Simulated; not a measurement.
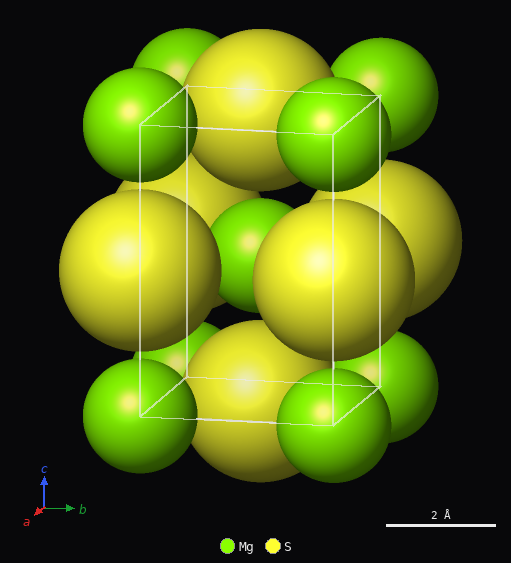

Space-filling representation of a periodic structure, projected slightly off an axis. The frame is the conventional unit cell; atoms at its boundary are shown with their periodic copies.

MgS, space group I4/mmm (No. 139), a = 3.68 Å, b = 3.68 Å, c = 5.49 Å, α = 90.00°, β = 90.00°, γ = 90.00°.

Results below were computed with G0W0 on PBE, plane waves, PAW; the settings were plane waves to 420 eV, k-points about 0.34 Å⁻¹ apart, no spin polarisation.

> Metal or not?

A semiconductor with a GW gap of 3.85 eV on the k-mesh; by the Kohn–Sham levels that the GW step starts from, with a gap of 2.48 eV, indirect; the smallest direct gap is 3.19 eV.

The starting point was a structure based on an entry of the Crystallography Open Database. Earlier steps of the study may have refined or changed the cell and positions. It was run through an electronic-structure code as a DFT input.

Cost: the run behind this (2 atoms in its input) took 64 s (wall time) on 4 threads of Arm Neoverse V2, with a peak memory of 0.46 GiB. The host was shared, so the time is rough. The program was a development build.
